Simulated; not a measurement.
# BN: a jump into a vacancy on the B sites

This session takes BN and sets out to estimate the barrier for vacancy migration on the B sites.

Method: DFT PBEsol, scalar-relativistic, plane waves, PAW.

2 further runs of the same task are left out: 2 set aside as unsound or not needed.

## Step 1: The system as given

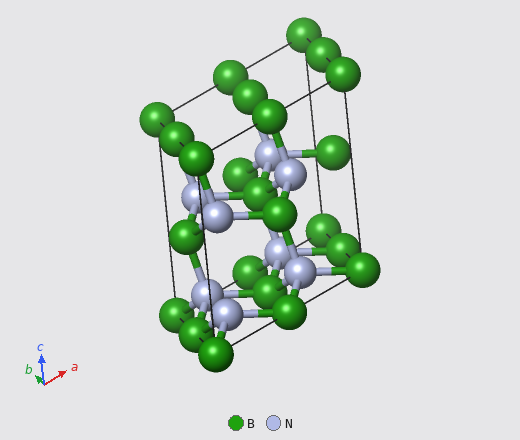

Start, viewed slightly off an axis; boron green, nitrogen light blue. Atoms on the faces are drawn again on the opposite ones.

The input asks for a charge of -3 e on the cell.

Coordinates:

```cif
data_structure
_symmetry_space_group_name_H-M 'F-43m'
_symmetry_Int_Tables_number 216
_cell_length_a 7.2114
_cell_length_b 7.2114
_cell_length_c 7.2114
_cell_angle_alpha 90.000
_cell_angle_beta 90.000
_cell_angle_gamma 90.000
_cell_volume 375.03
loop_
_atom_site_label
_atom_site_type_symbol
_atom_site_symmetry_multiplicity
_atom_site_Wyckoff_symbol
_atom_site_fract_x
_atom_site_fract_y
_atom_site_fract_z
_atom_site_occupancy
B1 B 24 g 0.25000 0.75000 0.50000 1
B2 B 4 b 0.50000 0.00000 0.00000 1
N1 N 16 e 0.37500 0.62500 0.12500 1
N2 N 16 e 0.62500 0.87500 0.12500 1
```

It goes back to an entry of the Materials Project, which need not be the stable form.

It is built from the cell relaxed beforehand with the same method (5.86 Å³/atom).

## Step 2: Setting up the jump

The supercell lacks one B atom, at fractional position (0.000, 0.000, 0.500), and holds 15 atoms and a charge of -3 e on a uniform background. Atom 1 (B), 2.55 Å away, is to jump into the empty site. The cell is fixed.

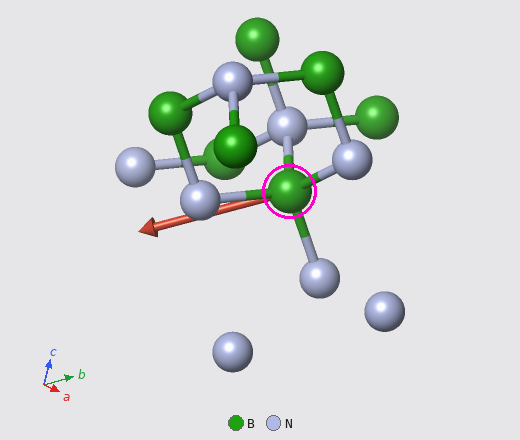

The start: atom 1 is ringed, and the arrow points to the vacancy. Each atom of the cell is drawn once, at one copy chosen for all pictures, so bonds across the cell's faces may be missing.

## Step 3: Relaxing around the vacancy

input.yaml

```yaml
crystal:
  lattice:
    - [0.0, 3.605709016, -3.605709016]
    - [3.605709016, 3.605709016, 0.0]
    - [3.605709016, 0.0, -3.605709016]
  atoms:
    - { symbol: B, position: [0.0, 0.5, 0.5] }
    - { symbol: B, position: [0.5, 0.0, 0.5] }
    - { symbol: B, position: [0.5, 0.5, 0.5] }
    - { symbol: B, position: [0.0, 0.0, 1.0] }
    - { symbol: B, position: [0.0, 0.5, 1.0] }
    - { symbol: B, position: [0.5, 0.0, 1.0] }
    - { symbol: B, position: [0.5, 0.5, 1.0] }
    - { symbol: "N", position: [0.125, 0.125, 0.125] }
    - { symbol: "N", position: [0.125, 0.625, 0.125] }
    - { symbol: "N", position: [0.625, 0.125, 0.125] }
    - { symbol: "N", position: [0.625, 0.625, 0.125] }
    - { symbol: "N", position: [0.125, 0.125, 0.625] }
    - { symbol: "N", position: [0.125, 0.625, 0.625] }
    - { symbol: "N", position: [0.625, 0.125, 0.625] }
    - { symbol: "N", position: [0.625, 0.625, 0.625] }
total_charge: -3
basis:
  ecutwfc: 420
kpoints:
  mp_grid: { grid: [4, 4, 4] }
hamiltonian:
  xc: pbesol
scf:
  occupations: { method: gaussian, width: 0.05 }
output:
  forces: true
  stress: true
  eigenvalues: true
  write_density: true
  write_potential: true
  elf: true
  volumetric_format: npy
relax:
  adjacent_minimum: "off"
  f_tol: 0.02
  max_steps: 50
```

Command:

```sh
$ dft run input.yaml --threads 4 --pin off --max-ram 9216MiB --backend cpu --events-out ev --progress --plain --runs-dir out
```

Output, cut to the lines that bear on the results:

```text
Warning: output.stress: scf.convergence.dr2_threshold = 1e-7 eV (the SCF's general default) is looser than the 1.5e-9 eV advised for a printed stress (1e-10 eV for each atom of the cell: 15). What an SCF threshold leaves in a stress goes as its square root, and in the free energy as the [...]
Warning: RAYON_NUM_THREADS=4 ignored (pool sized by the plan → 4); use --threads N
[...]
Pseudopotentials: kind: paw
Pseudopotential: B, paw, valence charge 3, recommended cutoff 420 eV (normal), B.paw
Pseudopotential: N, paw, valence charge 5, recommended cutoff 420 eV (normal), N.paw
Functional definition: PBEsol
[...]
Crystal: 15 atoms, lattice volume = 93.757 Å³
Basis set: ecut = 420 eV, 1837 PW (Γ), exchange–correlation on 72×72×72 points (8 copies of the dense FFT grid, shifted against one another)
[...]
    - { symbol: B, position: [0.010509330331555267, 0.48949066966844473, 0.9894906696684447] }
    - { symbol: B, position: [0.4894906696684447, 0.010509330331555211, 0.9894906696684447] }
    - { symbol: B, position: [0.49999999999999994, 0.4999999999999999, 0.9999999999999998] }
    - { symbol: N, position: [0.12949990099129535, 0.12949990099129538, 0.11150029702611391] }
    - { symbol: N, position: [0.12753898753821158, 0.624153670820596, 0.12415367082059614] }
    - { symbol: N, position: [0.624153670820596, 0.12753898753821163, 0.12415367082059614] }
    - { symbol: N, position: [0.6241536708205961, 0.6241536708205961, 0.12415367082059603] }
    - { symbol: N, position: [0.12949990099129535, 0.12949990099129538, 0.6294999009912952] }
    - { symbol: N, position: [0.12949990099129532, 0.611500297026114, 0.6294999009912952] }
    - { symbol: N, position: [0.6115002970261141, 0.12949990099129538, 0.6294999009912952] }
    - { symbol: N, position: [0.6241536708205961, 0.6241536708205963, 0.6275389875382114] }
```

Wall time 5 s (4 threads of Arm Neoverse V1, shared host); peak memory 0.38 GiB.

Relaxation path:

| step | energy from step 1 (eV/cell) | largest force component (eV/Å) |
| --- | --- | --- |
| 1 | 0.0000 | 3.2461 |
| 2 | -0.7800 | 1.5204 |
| 3 | -0.9634 | 0.0669 |
| 4 | -0.9639 | 0.0062 |

Step 1 is the start.

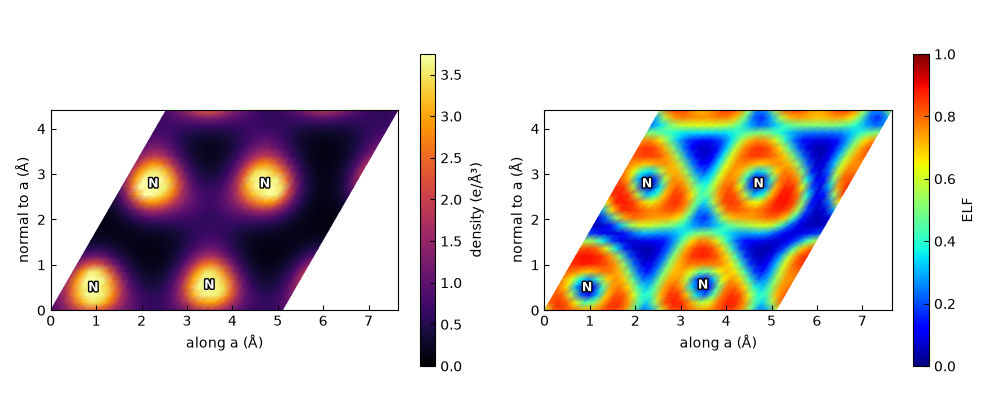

Density (left) and ELF (right) in a lattice plane of the grid's cell (edges 5.10 and 5.10 Å, at 0.128 of the third edge), which holds N. Only atoms in the plane are labelled. Both are smooth fields of the valence electrons: close to the nuclei they are not physical.

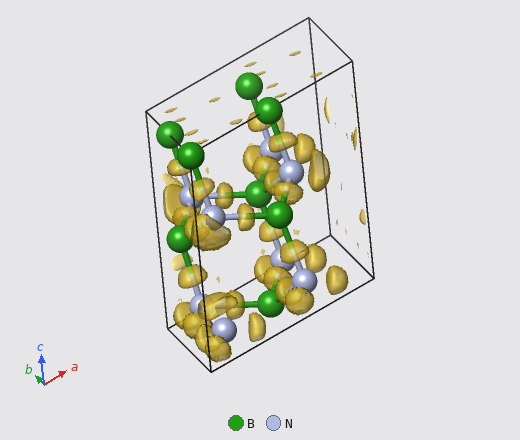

Surface of ELF = 0.85, drawn in one cell.

The highest ELF values outside the cores: 0.91 on the N–B line, 0.8 Å from N; 0.91 beside N, off the lines to its neighbours, 0.7 Å from N.

## Step 4: The same system, input altered

input.yaml

```yaml
crystal:
  lattice:
    - [0.0, 3.605709016, -3.605709016]
    - [3.605709016, 3.605709016, 0.0]
    - [3.605709016, 0.0, -3.605709016]
  atoms:
    - { symbol: B, position: [0.0105093303, 0.4894906697, 0.5105093303] }
    - { symbol: B, position: [0.4894906697, 0.0105093303, 0.5105093303] }
    - { symbol: B, position: [0.4894906697, 0.4894906697, 0.5105093303] }
    - { symbol: B, position: [0.0105093303, 0.0105093303, 0.9894906697] }
    - { symbol: B, position: [0.0105093303, 0.4894906697, 0.9894906697] }
    - { symbol: B, position: [0.4894906697, 0.0105093303, 0.9894906697] }
    - { symbol: B, position: [0.5, 0.5, 1.0] }
    - { symbol: "N", position: [0.129499901, 0.129499901, 0.111500297] }
    - { symbol: "N", position: [0.1275389875, 0.6241536708, 0.1241536708] }
    - { symbol: "N", position: [0.6241536708, 0.1275389875, 0.1241536708] }
    - { symbol: "N", position: [0.6241536708, 0.6241536708, 0.1241536708] }
    - { symbol: "N", position: [0.129499901, 0.129499901, 0.629499901] }
    - { symbol: "N", position: [0.129499901, 0.611500297, 0.629499901] }
    - { symbol: "N", position: [0.611500297, 0.129499901, 0.629499901] }
    - { symbol: "N", position: [0.6241536708, 0.6241536708, 0.6275389875] }
  symmetry: { detect: false }
total_charge: -3
basis:
  ecutwfc: 420
kpoints:
  mp_grid: { grid: [1, 1, 1] }
hamiltonian:
  xc: pbesol
scf:
  occupations: { method: tetrahedron_uncorrected }
output:
  forces: true
  eigenvalues: true
  stress: true
```

Command:

```sh
$ dft run input.yaml --threads 4 --pin off --max-ram 9216MiB --backend cpu --events-out ev --progress --plain --runs-dir out
```

Output, cut to the lines that bear on the results:

```text
Warning: scf.occupations.method: one k-point leaves the tetrahedra no width, so the bands are filled by fermi_dirac at 0.0002 eV. In a gap the Fermi level, from which typed energy windows count, stands in the middle, and a product that sums over its own mesh keeps the tetrahedra and [...]
Warning: RAYON_NUM_THREADS=4 ignored (pool sized by the plan → 4); use --threads N
[...]
[... 3 set-up lines as earlier in the session ...]
[...]
  atom   1  B     -0.00000058    -0.00000461    -0.42570499
  atom   2  B      0.42570859    -0.00000171    -0.00000170
  atom   3  B     -0.00000121    -0.42570431    -0.00000433
  atom   4  B     -0.00000302     0.42570527     0.00000299
  atom   5  B     -0.42570110     0.00000015     0.00000055
  atom   6  B     -0.00000319     0.00000279     0.42570536
  atom   7  B     -0.00000756     0.00000829     0.00000545
  atom   8  N     -1.93136918     1.93136518     1.93136475
[...]
--- Stress (GPa, compression-positive) ---
        4.176438      -0.000003       0.000002
       -0.000003       4.176430      -0.000023
        0.000002      -0.000023       4.176425
  P = ⅓ Tr σ = 4.1764 GPa (41.764 kbar)
--- Band table (eV) ---
[...]
```

It took 0.46 s on 4 threads of Arm Neoverse V1, shared host; peak memory 0.28 GiB.

## Step 5: Can this result be trusted?

The run converged and reported no error, with warnings (tetrahedra set aside). It gives a pressure of 4 GPa and a largest force of 3.3 eV/Å, far from the sound run.

Look at the input: kpoints.mp_grid.grid is [1, 1, 1]. One k-point can't sample the Brillouin zone of so small a cell.

The way back: set kpoints.mp_grid.grid to [4, 4, 4].

| run | ending | energy change | pressure (GPa) | gap (eV) | force (eV/Å) | cycles | time |
| --- | --- | --- | --- | --- | --- | --- | --- |
| step 3 | converged | 0 | -18.6 | 2.22 | 0.01 | - | 5 s |
| altered | converged | +1.24 eV/atom (σ→0) | 4.2 | 1.83 | 3.35 | 8 | 0.46 s |

Changing the use of symmetry, k-point mesh and smearing moves the energy by +1.24 eV/atom (σ→0 values), and the pressure goes from -18.6 to 4.2 GPa, the gap on the mesh goes from 2.22 to 1.83 eV and the largest force goes from 0.01 to 3.35 eV/Å. More than one kind of setting changed, and this run alone doesn't tell their shares apart. A gap read on a mesh depends on which points the mesh holds, and a coarse mesh shifts the density too.

## Step 6: The atom set half-way, relaxed in that symmetry

Edit input.yaml of step 3 so:

```diff
@@ -6,3 +6,3 @@
   atoms:
-    - { symbol: B, position: [0.0, 0.5, 0.5] }
+    - { symbol: B, position: [0.0, 0.25, 0.5] }
     - { symbol: B, position: [0.5, 0.0, 0.5] }
@@ -41,2 +41,3 @@
   f_tol: 0.02
-  max_steps: 50
+  max_steps: 60
+  escape_saddle: false
```

Command:

```sh
$ dft run input.yaml --threads 4 --pin off --max-ram 9216MiB --backend cpu --events-out ev --progress --plain --runs-dir out
```

Output, cut to the lines that bear on the results:

```text
Warning: output.stress: scf.convergence.dr2_threshold = 1e-7 eV (the SCF's general default) is looser than the 1.5e-9 eV advised for a printed stress (1e-10 eV for each atom of the cell: 15). What an SCF threshold leaves in a stress goes as its square root, and in the free energy as the [...]
Warning: RAYON_NUM_THREADS=4 ignored (pool sized by the plan → 4); use --threads N
[...]
[... 3 set-up lines as earlier in the session ...]
[...]
    - { symbol: N, position: [0.12713144871498788, 0.1442475632499716, 0.12681833567912038] }
    - { symbol: N, position: [0.12713144871498802, 0.60180265235592, 0.12681833567912024] }
    - { symbol: N, position: [0.6357050315889575, 0.11429496841104236, 0.13570503158895764] }
    - { symbol: N, position: [0.614689260945996, 0.635310739054004, 0.11468926094599591] }
    - { symbol: N, position: [0.16165667322395072, 0.08834332677604928, 0.6616566732239506] }
    - { symbol: N, position: [0.12038093136928024, 0.6296190686307197, 0.6203809313692803] }
    - { symbol: N, position: [0.62681833567912, 0.14424756324997168, 0.6271314487149878] }
    - { symbol: N, position: [0.6268183356791199, 0.6018026523559203, 0.6271314487149879] }
```

Wall time 16 s (4 threads of Arm Neoverse V1, shared host); peak memory 0.42 GiB.

Step by step:

| step | energy from step 1 (eV/cell) | largest force component (eV/Å) |
| --- | --- | --- |
| 1 | 0.0000 | 86.3546 |
| 2 | -13.2214 | 5.2750 |
| 3 | -14.2121 | 2.8996 |
| 4 | -14.6906 | 0.3418 |
| 5 | -14.7051 | 0.0359 |
| 6 | -14.7053 | 0.0078 |

Step 1 is the start.

Axes a, b and c in the maps are those of this run's conventional cell (a, b, c = 5.099, 5.099, 7.211 Å).

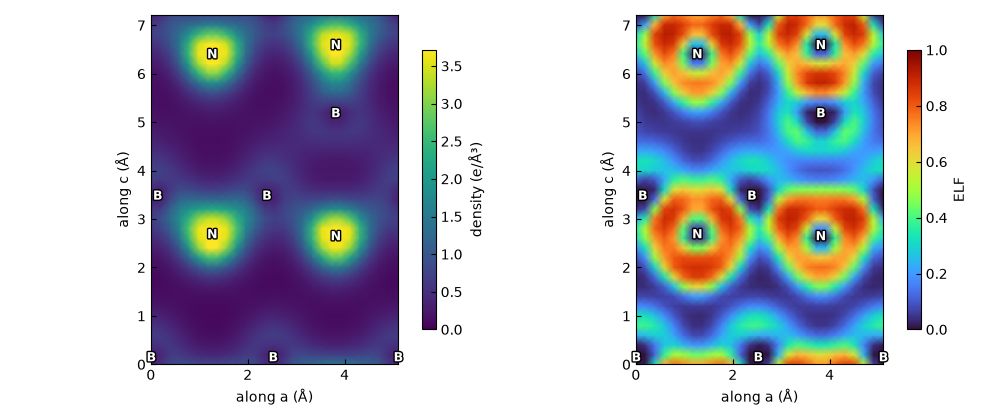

Density (left) and ELF (right) in a lattice plane of the grid's cell (edges 5.10 and 7.21 Å, at 0.000 of the third edge), which holds B and N. Only atoms in the plane are labelled. Both are smooth fields of the valence electrons: close to the nuclei they are not physical.

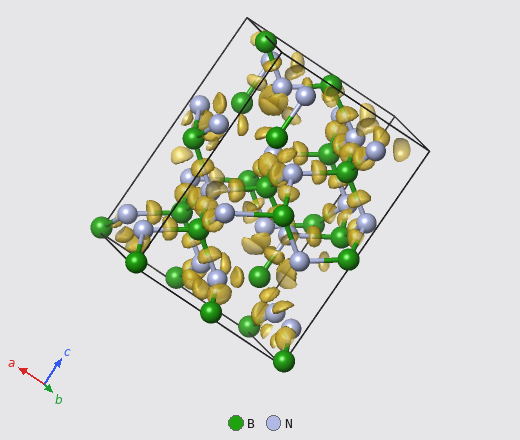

Surface of ELF = 0.85, drawn in one cell.

The highest ELF values outside the cores: 0.92 on the B–N line, 0.8 Å from B; 0.88 beside N, off the lines to its neighbours, 0.7 Å from N.

## Step 7: A run with other settings

input.yaml

```yaml
crystal:
  lattice:
    - [0.0, 3.605709016, -3.605709016]
    - [3.605709016, 3.605709016, 0.0]
    - [3.605709016, 0.0, -3.605709016]
  atoms:
    - { symbol: B, position: [-0.0332539183, 0.2832539183, 0.4667460817] }
    - { symbol: B, position: [0.5213340732, -0.0181670147, 0.5149999562] }
    - { symbol: B, position: [0.4517252716, 0.5192332291, 0.5098082703] }
    - { symbol: B, position: [0.0149999562, -0.0181670147, 1.0213340732] }
    - { symbol: B, position: [0.0098082703, 0.5192332291, 0.9517252716] }
    - { symbol: B, position: [0.4975274406, 0.0103859036, 0.9975274406] }
    - { symbol: B, position: [0.4975274406, 0.4945592153, 0.9975274406] }
    - { symbol: "N", position: [0.1271314487, 0.1442475632, 0.1268183357] }
    - { symbol: "N", position: [0.1271314487, 0.6018026524, 0.1268183357] }
    - { symbol: "N", position: [0.6357050316, 0.1142949684, 0.1357050316] }
    - { symbol: "N", position: [0.6146892609, 0.6353107391, 0.1146892609] }
    - { symbol: "N", position: [0.1616566732, 0.0883433268, 0.6616566732] }
    - { symbol: "N", position: [0.1203809314, 0.6296190686, 0.6203809314] }
    - { symbol: "N", position: [0.6268183357, 0.1442475632, 0.6271314487] }
    - { symbol: "N", position: [0.6268183357, 0.6018026524, 0.6271314487] }
total_charge: -3
basis:
  ecutwfc: 420
kpoints:
  mp_grid: { grid: [4, 4, 4] }
hamiltonian:
  xc: pbesol
scf:
  occupations: { method: gaussian, width: 0.05 }
  mixing: { algorithm: anderson, beta: 0.001, ndim: 1 }
  max_iter: 100
output:
  forces: true
  eigenvalues: true
  stress: true
```

Command:

```sh
$ dft run input.yaml --threads 4 --pin off --max-ram 9216MiB --backend cpu --events-out ev --progress --plain --runs-dir out
```

Output, cut to the lines that bear on the results:

```text
Warning: RAYON_NUM_THREADS=4 ignored (pool sized by the plan → 4); use --threads N
[...]
[... 4 set-up lines as earlier in the session ...]
[...]
Crystal: 15 atoms, lattice volume = 93.757 Å³
[...]
  atom   5  B      0.00058403    -0.00058403     0.00164784
  atom   6  B      0.00214935     0.00214935    -0.00564654
  atom   7  B     -0.00214935    -0.00214935    -0.00564654
  atom   8  N     -0.00014360    -0.00105945    -0.00033943
[...]
--- Stress (GPa, compression-positive) ---
      -25.310015      -1.931447       0.000000
       -1.931447     -25.310015      -0.000000
        0.000000      -0.000000      -7.387270
  P = ⅓ Tr σ = -19.3358 GPa (-193.358 kbar)
--- Band table (eV; the first three rows and the last of 18) ---
[...]
```

It took 14 s on 4 threads of Arm Neoverse V1, shared host; peak memory 0.49 GiB.

## Step 8: Can this result be trusted?

The run converged and reported no error. Convergence says nothing about whether the input makes sense.

In the input, scf.mixing.algorithm is anderson; scf.mixing.beta is 0.001; scf.mixing.ndim is 1. The risk: mixing too weak. The residual crept for many cycles and then fell at once, which so weak a step can't do by itself: the program changed its mixing. Several mixing settings were changed at once, so this run can't tell how much each is to blame.

The way back: delete scf.mixing.algorithm, scf.mixing.beta and scf.mixing.ndim (the default then holds).

| run | ending | energy change | pressure (GPa) | gap (eV) | force (eV/Å) | cycles | time |
| --- | --- | --- | --- | --- | --- | --- | --- |
| step 6 | converged | 0 | -19.3 | 0.50 | 0.01 | - | 16 s |
| altered | converged | 0.0 meV/atom | -19.3 | 0.50 | 0.01 | 38 | 14 s |

The changed mixing doesn't alter the result here (within 0.5 meV/atom).

## Step 9: Relaxing the state after the jump

Edit input.yaml of step 6 so:

```diff
@@ -6,3 +6,3 @@
   atoms:
-    - { symbol: B, position: [0.0, 0.25, 0.5] }
+    - { symbol: B, position: [0.0, 0.0, 0.5] }
     - { symbol: B, position: [0.5, 0.0, 0.5] }
@@ -41,3 +41,2 @@
   f_tol: 0.02
-  max_steps: 60
-  escape_saddle: false
+  max_steps: 50
```

Command:

```sh
$ dft run input.yaml --threads 4 --pin off --max-ram 9216MiB --backend cpu --events-out ev --progress --plain --runs-dir out
```

Output, cut to the lines that bear on the results:

```text
Warning: output.stress: scf.convergence.dr2_threshold = 1e-7 eV (the SCF's general default) is looser than the 1.5e-9 eV advised for a printed stress (1e-10 eV for each atom of the cell: 15). What an SCF threshold leaves in a stress goes as its square root, and in the free energy as the [...]
Warning: RAYON_NUM_THREADS=4 ignored (pool sized by the plan → 4); use --threads N
[...]
[... 3 set-up lines as earlier in the session ...]
[...]
    - { symbol: N, position: [0.12753897482127202, 0.12415367505957597, 0.12415367505957597] }
    - { symbol: N, position: [0.12949990123006327, 0.6294999012300633, 0.11150029630981007] }
    - { symbol: N, position: [0.6241536750595761, 0.12415367505957597, 0.12415367505957597] }
    - { symbol: N, position: [0.624153675059576, 0.6275389748212719, 0.12415367505957603] }
    - { symbol: N, position: [0.12949990123006327, 0.11150029630981007, 0.6294999012300633] }
    - { symbol: N, position: [0.12949990123006327, 0.6294999012300633, 0.6294999012300633] }
    - { symbol: N, position: [0.624153675059576, 0.12415367505957609, 0.6275389748212719] }
    - { symbol: N, position: [0.61150029630981, 0.6294999012300634, 0.6294999012300633] }
```

Wall time 5 s (4 threads of Arm Neoverse V1, shared host); peak memory 0.39 GiB.

The steps of the relaxation:

```
step  energy from step 1 (eV/cell)  largest force component (eV/Å)
   1                        0.0000                          3.2461
   2                       -0.7800                          1.5204
   3                       -0.9634                          0.0669
   4                       -0.9639                          0.0062
```

Step 1 is the start.

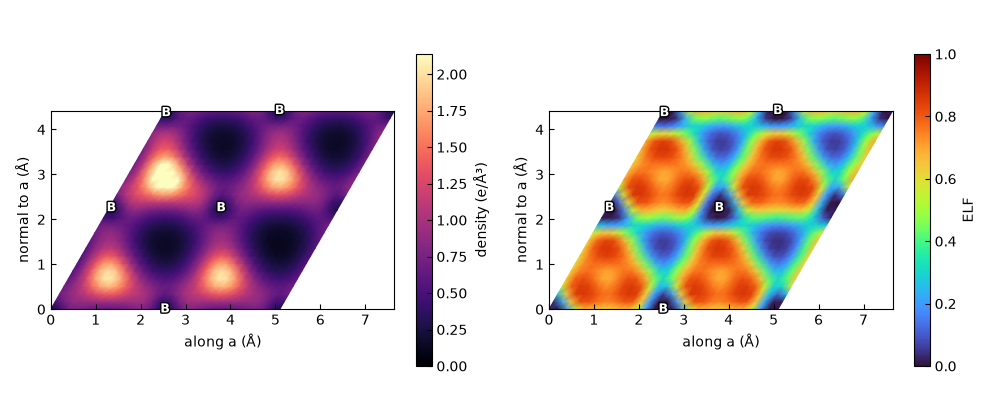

Density (left) and ELF (right) in a lattice plane of the grid's cell (edges 5.10 and 5.10 Å, at 0.000 of the third edge), which holds B. Only atoms in the plane are labelled; the density scale stops at 2.14 e/Å³. Both are smooth fields of the valence electrons: close to the nuclei they are not physical.

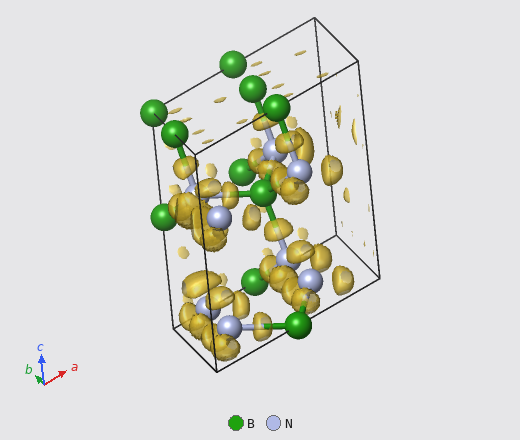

Surface of ELF = 0.85, drawn in one cell.

Outside the cores ELF peaks at 0.91 on the N–B line, 0.8 Å from N; 0.91 beside N, off the lines to its neighbours, 0.7 Å from N.

(Part 1 of 2 ends here.)
